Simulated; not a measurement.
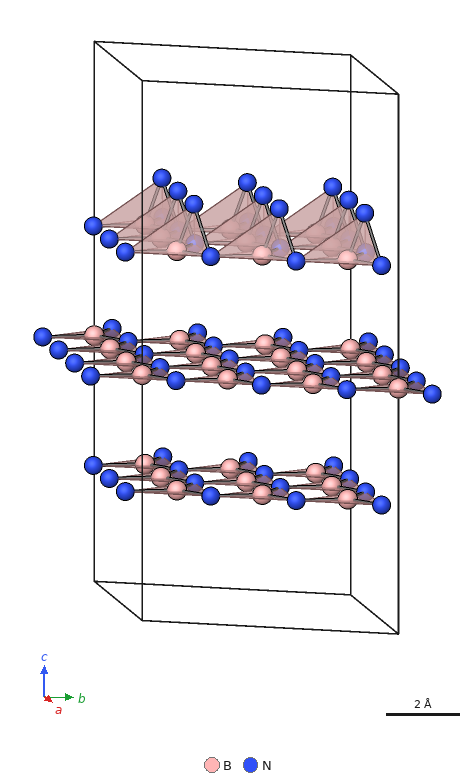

Figure 1. The input geometry (polyhedral view of the 3 × 3 repeat of the cell, with the vacuum cut short, seen slightly off an axis; polyhedra are completed across the faces of the cell). An atom can appear more than once, as a periodic image.

**B3N4: geometry relaxation (part 1 of 4)**

System: B3N4 (slab, 7 atoms in the cell).
Method: DFT PBE+D3(BJ), scalar-relativistic, plane waves, PAW, spin-polarised.

The structure derives from a Materials Project entry. The input holds or restrains some coordinates. It belongs to a series of runs on one base structure; here: N put at a bridge B-N site.

The input
```yaml
crystal:
  lattice:
    - [2.5051851808, 0.0, 0.0]
    - [1.2500915904, 2.17099604, 0.0]
    - [0.0, 0.0, 25.6789643053]
  atoms:
    - { symbol: B, position: [0.4998931263, 0.4998931263, 0.3310102346] }
    - { symbol: "N", position: [0.8334068837, 0.8334068837, 0.3310102346] }
    - { symbol: B, position: [0.9998931263, 0.9998931263, 0.4610576195] }
    - { symbol: "N", position: [0.3334068837, 0.3334068837, 0.4610576195] }
    - { symbol: B, position: [0.4998931263, 0.4998931263, 0.5911050043] }
    - { symbol: "N", position: [0.8334068837, 0.8334068837, 0.5911050043] }
    - { symbol: "N", position: [0.666650005, 0.666650005, 0.6448454895], spin: 3.0 }
basis:
  ecutwfc: 420
kpoints:
  mp_grid: { grid: [12, 12, 1] }
hamiltonian:
  xc: pbe
  dispersion: d3bj
scf:
  occupations: { method: gaussian, width: 0.05 }
output:
  forces: true
  eigenvalues: true
  populations: true
  write_density: true
  write_potential: true
  elf: true
  volumetric_format: npy
magnetization:
  spin_polarized: true
relax:
  adjacent_minimum: "off"
  f_tol: 0.03
  max_steps: 70
  constraints: [{ sites: [0, 1] }]
efield:
  axis: 3
  dipole_correction: true
  ramp_width: 0.04
```

Hardware: 1 thread of Arm Neoverse V2, 24 GiB of memory available, shared host.

Command:
```bash
dft run input.yaml --threads 1 --pin off --max-ram 2560MiB --backend cpu --events-out ev --progress --plain --runs-dir out
```

Output
```
Engine: dft, aarch64-unknown-linux-gnu
Pseudopotentials: kind: paw
Pseudopotential: B, paw, valence charge 3, recommended cutoff 420 eV (normal), B.paw
Pseudopotential: N, paw, valence charge 5, recommended cutoff 420 eV (normal), N.paw
Functional definition: PBE
  parameter kappa = 0.804
  parameter beta = 0.06672455060314922
  exchange = pbe_x(kappa = kappa, mu = beta*pi^2/3)
  correlation = pbe_c(beta = beta)
Crystal: 7 atoms, lattice volume = 139.661 Å³
Basis set: ecut = 420 eV, 2719 PW (Γ), exchange–correlation on 36×36×360 points (8 copies of the dense FFT grid, shifted against one another)
Bands: 23, of which v1, the nominal top of the filled ones, is band 15 counted from 1 (14 counted from 0)
Symmetry: 2 space group operations
k-points: 43 of 144 (time reversal used)
Non-local potential: B, projectors of the file, l = 0: 2, l = 1: 2, l = 2: 1
Non-local potential: N, projectors of the file, l = 0: 2, l = 1: 2, l = 2: 1
PAW form: soft (Blöchl's): semilocal exchange-correlation on the pseudo side does not see the compensation charge
PAW one-centre angular grid: B, 110 points (default); XC on 64 Gauss nodes
PAW one-centre angular grid: N, 110 points (default); XC on 64 Gauss nodes
Starting moments: Σ|m| = 3 μB on 1 of 7 sites
Initial wavefunctions: pseudopotential atomic-orbital guess
Functional: x = pbe(κ = 0.804, μ = 0.2195149727645171), c = pbe(β = 0.06672455060314922)
SCF iter   1: F=—  HF=-2009.945579 eV  |F-HF|=—  |Δ(HF+E_count)|=         —  Δρ=6.49e-2 (↑6.11e-2 ↓6.49e-2)  dr2=1.35e1  dr2_m=1.77e0  M=1.000 μB ∫|m|=1.313 μB  β_m=0.30  ethr=3.10e-3  p=-0.000 e·Å  D=-1.73e-7 V/Å  ΔV_dip=0.00 eV  dr2_dipole=4.36e-2  V_vac-E_F(+/−)=7.69/7.69 eV  ⟨swp⟩=9.2  Hψ=12741  notcnv=0  defer=18
efield: sawtooth ramp at fractional position 0.9679 (placed from the atoms, in the widest stretch of the axis that holds none; the zero of the levels goes with the place), width 0.0400; the density the first Hamiltonian is built on has a dipole p = -0.000 e·Å; the dipole correction subtracts the counter field D = -1.73e-7 V/Å, which shifts the + side's vacuum level by +0.00 eV against the − side's; the planar-averaged density in the ramp window peaks in size at 2.8e-7 e/Å³
preconditioner: auto → LDOS  [metal: Δε(μ)=0.027 eV  Ē_g=17.122 eV  σ=0.050 eV  W_gap=0.28  n_scr=16 (ndim 8)  ℏωp=16.9 eV  f_vac=0.547  D(μ)=0.74/eV (n_scr^D=8)]
spin=Collinear: LDOS preconditioning applied to the charge; magnetization (m = ρ↑ − ρ↓) channel mixes plain (no charge-response kernel on spin).
SCF iter   2: F=—  HF=-2006.712220 eV  |F-HF|=—  |Δ(HF+E_count)|=    3.23e0  Δρ=3.75e-2 (↑3.53e-2 ↓3.75e-2)  dr2=2.46e0  dr2_m=9.50e-1  M=1.000 μB ∫|m|=1.249 μB  β_m=0.30  ethr=3.10e-3  p=-0.089 e·Å  D=-1.15e-1 V/Å  ΔV_dip=2.95 eV  dr2_dipole=5.94e-4  V_vac-E_F(+/−)=7.75/4.80 eV  ⟨swp⟩=3.4  Hψ=4966  notcnv=0  defer=322  κ⁻¹=1.0e0(r=1)
preconditioner: auto → none  [insulator: Δε(μ)=0.073 eV  Ē_g=16.219 eV  σ=0.050 eV  W_gap=0.50  n_scr=16 (ndim 8)  ℏωp=16.9 eV  f_vac=0.553  D(μ)=0.66/eV (n_scr^D=6)  ε∞_Penn≈2.1]
SCF iter   3: F=—  HF=-2006.322913 eV  |F-HF|=—  |Δ(HF+E_count)|=   3.89e-1  Δρ=2.53e-2 (↑2.19e-2 ↓2.53e-2)  dr2=4.87e-1  dr2_m=5.10e-1  M=1.000 μB ∫|m|=1.190 μB  β_m=0.30  ethr=3.10e-3  p=-0.106 e·Å  D=-1.38e-1 V/Å  ΔV_dip=3.53 eV  dr2_dipole=7.02e-3  V_vac-E_F(+/−)=7.20/3.67 eV  ⟨swp⟩=3.4  Hψ=3849  notcnv=0  defer=316  κ⁻¹=6.2e-2(r=2)
SCF iter   4: F=—  HF=-2006.428214 eV  |F-HF|=—  |Δ(HF+E_count)|=   1.05e-1  Δρ=1.97e-2 (↑1.97e-2 ↓1.62e-2)  dr2=2.30e-1  dr2_m=3.65e-1  M=0.898 μB ∫|m|=1.063 μB  β_m=0.30  ethr=1.68e-3  p=-0.152 e·Å  D=-1.97e-1 V/Å  ΔV_dip=5.07 eV  dr2_dipole=1.73e-2  V_vac-E_F(+/−)=7.35/2.28 eV  ⟨swp⟩=3.8  Hψ=3724  notcnv=0  defer=298  κ⁻¹=5.3e-2(r=3)
SCF iter   5: F=—  HF=-2006.516844 eV  |F-HF|=—  |Δ(HF+E_count)|=   8.86e-2  Δρ=1.49e-2 (↑1.49e-2 ↓1.43e-2)  dr2=1.60e-2  dr2_m=2.62e-1  M=0.802 μB ∫|m|=0.941 μB  β_m=0.30  ethr=7.93e-4  p=-0.129 e·Å  D=-1.68e-1 V/Å  ΔV_dip=4.31 eV  dr2_dipole=1.65e-4  V_vac-E_F(+/−)=7.06/2.75 eV  ⟨swp⟩=3.2  Hψ=3481  notcnv=0  defer=299  κ⁻¹=1.5e-3(r=4)
SCF iter   6: F=—  HF=-2006.604094 eV  |F-HF|=—  |Δ(HF+E_count)|=   8.73e-2  Δρ=1.45e-2 (↑1.45e-2 ↓1.33e-2)  dr2=1.09e-2  dr2_m=2.39e-1  M=0.656 μB ∫|m|=0.783 μB  β_m=0.30  ethr=5.52e-5  p=-0.134 e·Å  D=-1.73e-1 V/Å  ΔV_dip=4.44 eV  dr2_dipole=7.44e-7  V_vac-E_F(+/−)=7.16/2.72 eV  ⟨swp⟩=2.4  Hψ=3611  notcnv=0  defer=297  κ⁻¹=1.3e-4(r=5)
SCF iter   7: F=—  HF=-2006.675557 eV  |F-HF|=—  |Δ(HF+E_count)|=   7.15e-2  Δρ=1.24e-2 (↑1.24e-2 ↓1.19e-2)  dr2=5.73e-3  dr2_m=1.83e-1  M=0.566 μB ∫|m|=0.681 μB  β_m=0.30  ethr=3.77e-5  p=-0.135 e·Å  D=-1.74e-1 V/Å  ΔV_dip=4.48 eV  dr2_dipole=1.30e-6  V_vac-E_F(+/−)=7.23/2.75 eV  ⟨swp⟩=2.0  Hψ=2746  notcnv=0  defer=297  κ⁻¹=4.5e-5(r=6)
SCF iter   8: F=—  HF=-2006.727974 eV  |F-HF|=—  |Δ(HF+E_count)|=   5.24e-2  Δρ=9.98e-3 (↑9.98e-3 ↓9.79e-3)  dr2=3.31e-4  dr2_m=1.25e-1  M=0.515 μB ∫|m|=0.611 μB  β_m=0.30  ethr=1.97e-5  p=-0.136 e·Å  D=-1.76e-1 V/Å  ΔV_dip=4.51 eV  dr2_dipole=1.23e-6  V_vac-E_F(+/−)=7.28/2.77 eV  ⟨swp⟩=2.2  Hψ=3607  notcnv=0  defer=295  κ⁻¹=2.3e-5(r=7)
SCF iter   9: F=—  HF=-2006.764663 eV  |F-HF|=—  |Δ(HF+E_count)|=   3.67e-2  Δρ=7.71e-3 (↑7.66e-3 ↓7.71e-3)  dr2=1.29e-4  dr2_m=7.56e-2  M=0.500 μB ∫|m|=0.577 μB  β_m=0.30  ethr=1.14e-6  p=-0.135 e·Å  D=-1.75e-1 V/Å  ΔV_dip=4.50 eV  dr2_dipole=1.78e-6  V_vac-E_F(+/−)=7.37/2.87 eV  ⟨swp⟩=3.1  Hψ=3833  notcnv=0  defer=298  κ⁻¹=5.7e-7(r=8)
SCF iter  10: F=—  HF=-2006.786877 eV  |F-HF|=—  |Δ(HF+E_count)|=   2.22e-2  Δρ=6.48e-3 (↑6.48e-3 ↓6.27e-3)  dr2=1.53e-4  dr2_m=5.19e-2  M=0.473 μB ∫|m|=0.536 μB  β_m=0.91  ethr=4.45e-7  p=-0.136 e·Å  D=-1.76e-1 V/Å  ΔV_dip=4.52 eV  dr2_dipole=5.36e-6  V_vac-E_F(+/−)=7.42/2.90 eV  ⟨swp⟩=3.1  Hψ=4217  notcnv=0  defer=289
Mixer restart at iter 10: flushing history
spin-set hold released at iteration 10 (site moments contracting): the magnetisation degrees of freedom join the quasi-Newton model from the next iteration; the mixer history was flushed
SCF iter  11: F=—  HF=-2006.831403 eV  |F-HF|=—  |Δ(HF+E_count)|=   4.45e-2  Δρ=6.78e-3 (↑6.78e-3 ↓5.62e-3)  dr2=1.46e-3  dr2_m=4.83e-2  M=0.278 μB ∫|m|=0.327 μB  β_m=0.75  ethr=4.45e-7  p=-0.135 e·Å  D=-1.75e-1 V/Å  ΔV_dip=4.49 eV  dr2_dipole=3.74e-6  V_vac-E_F(+/−)=7.46/2.96 eV  ⟨swp⟩=4.0  Hψ=5160  notcnv=0  defer=287  κ⁻¹=1.0e0(r=1)
density mixer auto → broyden: no gap read (density of states about μ 0.39 of a free-electron gas's, 16 screened modes)
SCF iter  12: F=—  HF=-2006.854507 eV  |F-HF|=—  |Δ(HF+E_count)|=   2.31e-2  Δρ=4.91e-3 (↑4.91e-3 ↓3.98e-3)  dr2=1.04e-3  dr2_m=2.46e-2  M=0.244 μB ∫|m|=0.281 μB  β_m=1.20  ethr=4.45e-7  p=-0.136 e·Å  D=-1.76e-1 V/Å  ΔV_dip=4.51 eV  dr2_dipole=2.30e-6  V_vac-E_F(+/−)=7.53/3.02 eV  ⟨swp⟩=3.3  Hψ=4586  notcnv=0  defer=287  κ⁻¹=7.4e-1(r=2)
SCF iter  13: F=—  HF=-2006.886224 eV  |F-HF|=—  |Δ(HF+E_count)|=   3.17e-2  Δρ=6.47e-4 (↑6.47e-4 ↓4.85e-4)  dr2=2.69e-4  dr2_m=1.68e-4  M=0.165 μB ∫|m|=0.178 μB  β_m=1.20  ethr=4.45e-7  p=-0.137 e·Å  D=-1.77e-1 V/Å  ΔV_dip=4.56 eV  dr2_dipole=6.20e-6  V_vac-E_F(+/−)=7.58/3.02 eV  ⟨swp⟩=4.3  Hψ=5423  notcnv=0  defer=289  κ⁻¹=3.6e-3(r=3)
SCF iter  14: F=—  HF=-2006.890115 eV  |F-HF|=—  |Δ(HF+E_count)|=   3.89e-3  Δρ=3.87e-4 (↑2.80e-4 ↓3.87e-4)  dr2=1.51e-4  dr2_m=8.60e-6  M=0.162 μB ∫|m|=0.172 μB  β_m=1.20  ethr=4.45e-7  p=-0.136 e·Å  D=-1.76e-1 V/Å  ΔV_dip=4.53 eV  dr2_dipole=2.93e-6  V_vac-E_F(+/−)=7.58/3.05 eV  ⟨swp⟩=2.5  Hψ=3742  notcnv=0  defer=291  κ⁻¹=2.3e-3(r=4)
SCF iter  15: F=—  HF=-2006.892497 eV  |F-HF|=—  |Δ(HF+E_count)|=   2.38e-3  Δρ=2.46e-4 (↑2.46e-4 ↓2.27e-4)  dr2=6.53e-5  dr2_m=8.90e-6  M=0.160 μB ∫|m|=0.169 μB  β_m=1.20  ethr=4.45e-7  p=-0.137 e·Å  D=-1.77e-1 V/Å  ΔV_dip=4.55 eV  dr2_dipole=1.16e-6  V_vac-E_F(+/−)=7.58/3.03 eV  ⟨swp⟩=2.0  Hψ=3127  notcnv=0  defer=291  κ⁻¹=1.3e-3(r=5)
SCF iter  16: F=—  HF=-2006.894388 eV  |F-HF|=—  |Δ(HF+E_count)|=   1.89e-3  Δρ=1.63e-4 (↑1.63e-4 ↓1.15e-4)  dr2=5.27e-6  dr2_m=2.06e-5  M=0.156 μB ∫|m|=0.163 μB  β_m=1.20  ethr=7.76e-8  p=-0.136 e·Å  D=-1.77e-1 V/Å  ΔV_dip=4.53 eV  dr2_dipole=7.44e-8  V_vac-E_F(+/−)=7.57/3.04 eV  ⟨swp⟩=23.8  Hψ=25389  notcnv=0  κ⁻¹=2.9e-4(r=6)
SCF iter  17: F=—  HF=-2006.894459 eV  |F-HF|=—  |Δ(HF+E_count)|=   7.11e-5  Δρ=5.33e-5 (↑5.01e-5 ↓5.33e-5)  dr2=2.07e-6  dr2_m=2.20e-6  M=0.153 μB ∫|m|=0.160 μB  β_m=1.20  ethr=1.82e-8  p=-0.136 e·Å  D=-1.77e-1 V/Å  ΔV_dip=4.54 eV  dr2_dipole=6.09e-9  V_vac-E_F(+/−)=7.57/3.03 eV  ⟨swp⟩=15.7  Hψ=18023  notcnv=0  κ⁻¹=2.6e-5(r=7)
SCF iter  18: F=—  HF=-2006.894454 eV  |F-HF|=—  |Δ(HF+E_count)|=   5.34e-6  Δρ=3.57e-5 (↑2.00e-5 ↓3.57e-5)  dr2=1.31e-6  dr2_m=4.40e-7  M=0.153 μB ∫|m|=0.159 μB  β_m=1.20  ethr=7.13e-9  p=-0.136 e·Å  D=-1.77e-1 V/Å  ΔV_dip=4.54 eV  dr2_dipole=2.50e-9  V_vac-E_F(+/−)=7.57/3.03 eV  ⟨swp⟩=13.8  Hψ=16069  notcnv=0  κ⁻¹=1.0e-6(r=8)
SCF iter  19: F=—  HF=-2006.894449 eV  |F-HF|=—  |Δ(HF+E_count)|=   4.36e-6  Δρ=1.87e-5 (↑1.01e-5 ↓1.87e-5)  dr2=1.14e-7  dr2_m=2.07e-7  M=0.153 μB ∫|m|=0.159 μB  β_m=1.20  ethr=4.52e-9  p=-0.136 e·Å  D=-1.77e-1 V/Å  ΔV_dip=4.54 eV  dr2_dipole=4.97e-10  V_vac-E_F(+/−)=7.57/3.03 eV  ⟨swp⟩=12.5  Hψ=15608  notcnv=0  κ⁻¹=4.5e-7(r=8)
SCF iter  20: F=—  HF=-2006.894462 eV  |F-HF|=—  |Δ(HF+E_count)|=   1.24e-5  Δρ=1.31e-5 (↑3.98e-6 ↓1.31e-5)  dr2=8.92e-8  dr2_m=7.05e-8  M=0.153 μB ∫|m|=0.160 μB  β_m=1.20  ethr=3.94e-10  p=-0.136 e·Å  D=-1.77e-1 V/Å  ΔV_dip=4.54 eV  dr2_dipole=1.67e-10  V_vac-E_F(+/−)=7.57/3.03 eV  ⟨swp⟩=15.0  Hψ=16772  notcnv=0  κ⁻¹=3.6e-7(r=8)
SCF iter  21: F=-2006.894462 eV  HF=-2006.894462 eV  |F-HF|=2.92e-8  |Δ(HF+E_count)|=   3.99e-7  Δρ=1.54e-6 (↑9.19e-7 ↓1.54e-6)  dr2=2.01e-9  dr2_m=9.35e-10  M=0.153 μB ∫|m|=0.160 μB  ethr=3.07e-10  p=-0.136 e·Å  D=-1.77e-1 V/Å  ΔV_dip=4.54 eV  dr2_dipole=5.40e-12  V_vac-E_F(+/−)=7.57/3.03 eV  ⟨swp⟩=11.8  Hψ=14195  notcnv=0
SCF 1 converged in 21 iterations: F = -2006.894462 eV  dr2 = 2.01e-9
  greatest PAW one-centre occupation: 0.857 electrons in one spin orbital (limit 2), on the N atom at site 6 (counted from 0), in its partial waves of l = 0
relax step   1: F+E_penalty+E_count = -2006.89446210 eV  Δ(F+E_penalty+E_count) = +0.000e0 eV  max|allowed force component| = 2.431e0 eV/Å  Δτ_max = 0.0000 Å  (21 SCF iters, dr2 threshold 2.25e-5 eV, accepted)
Initial density: handed on by an earlier stage of this run
Starting moments: Σ|m| = 3 μB on 1 of 7 sites; this step starts from the density that it was given
Initial wavefunctions: those handed on with the density
iter 1 solved again at ethr=1.99e-3 eV; its pass at ethr=3.10e-3 eV (dr2=5.78e-1 eV) is discarded
```

Time and hardware: the PBE+D3(BJ) relaxation behind this (7 atoms in its input) took 17 min of wall time on one thread of Arm Neoverse V2. The machine was shared, so the time is rough. The program was a development build.
